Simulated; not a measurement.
System: NaHg₂, space group P6/mmm (No. 191).

The given structure:
```xyz
3
Lattice="5.0460 0.0000 0.0000 -2.5230 4.3700 0.0000 0.0000 0.0000 3.1757" Properties=species:S:1:pos:R:3 pbc="T T T"
Na    0.0000    0.0000    0.0000
Hg    0.0000    2.9133    1.5878
Hg    2.5230    1.4567    1.5878
```

One of the inputs:
```
crystal:
  lattice:
    - [5.0460214578, 0.0, 0.0]
    - [-2.5230107289, 4.3699827705, 0.0]
    - [0.0, 0.0, 3.1756562835]
  atoms:
    - { symbol: Na, position: [0.0, 0.0, 0.0] }
    - { symbol: Hg, position: [0.3333333333, 0.6666666667, 0.5] }
    - { symbol: Hg, position: [0.6666666667, 0.3333333333, 0.5] }
basis:
  ecutwfc: 420
kpoints:
  mp_grid: { grid: [12, 12, 14] }
hamiltonian:
  xc: pbesol
scf:
  occupations: { method: fermi_dirac, width: 0.15 }
output:
  eigenvalues: true
phonons:
  method: dfpt
  eigenvectors: true
```

Launched with:
```bash
dft run input.yaml --threads 1 --pin off --max-ram 3072MiB --backend cpu --events-out ev --progress --plain --runs-dir out
```

How it was computed, with an electronic-structure code: mode Grüneisen parameters, minus d ln(frequency) over d ln(volume), from cells at 0.98 and 1.02 times the rest volume with shape and atoms relaxed, modes matched by rank; plane waves with PAW datasets, Γ-centred k mesh. Level: PBEsol, no spin polarisation.

wave cutoff 420 eV; k mesh 12×12×14; occupations Fermi–Dirac; smearing width 0.15 eV; phonon method linear response; q mesh 1×1×1.

Describe the result: the mode Grüneisen parameters against frequency.

They run from 1.32 to 2.17; none is negative, so every mode shown stiffens under compression.

| at | frequency (cm⁻¹) | γ |
| --- | --- | --- |
| (0 0 0) | 30.5 | 1.32 |
| (0 0 0) | 94.7 | 1.84 |
| (0 0 0) | 94.7 | 1.84 |
| (0 0 0) | 103.8 | 1.61 |
| (0 0 0) | 132.1 | 2.17 |
| (0 0 0) | 132.1 | 2.17 |

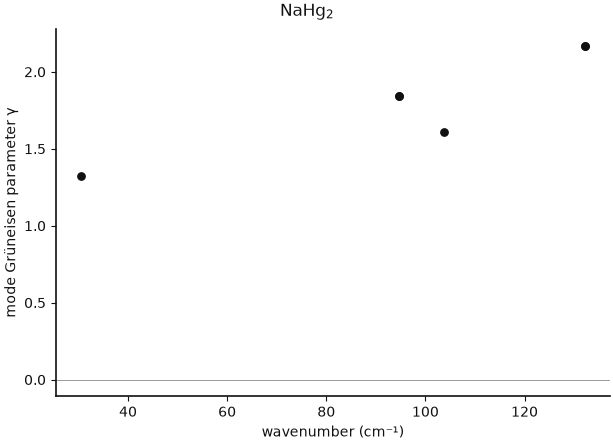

Keep in mind: metal sensitive to the k mesh.

Wall-clock times: PBEsol cell relaxation (3 atoms), 61 s; PBEsol fixed-volume relaxation (2 runs, 3 atoms), 61 to 65 s each; PBEsol phonon run (3 runs), 5.1 to 5.4 min each. They ran on one thread of Arm Neoverse V1. The times give a sense of scale, and aren't a controlled comparison. The hosts were shared with other jobs. The program was a development build.
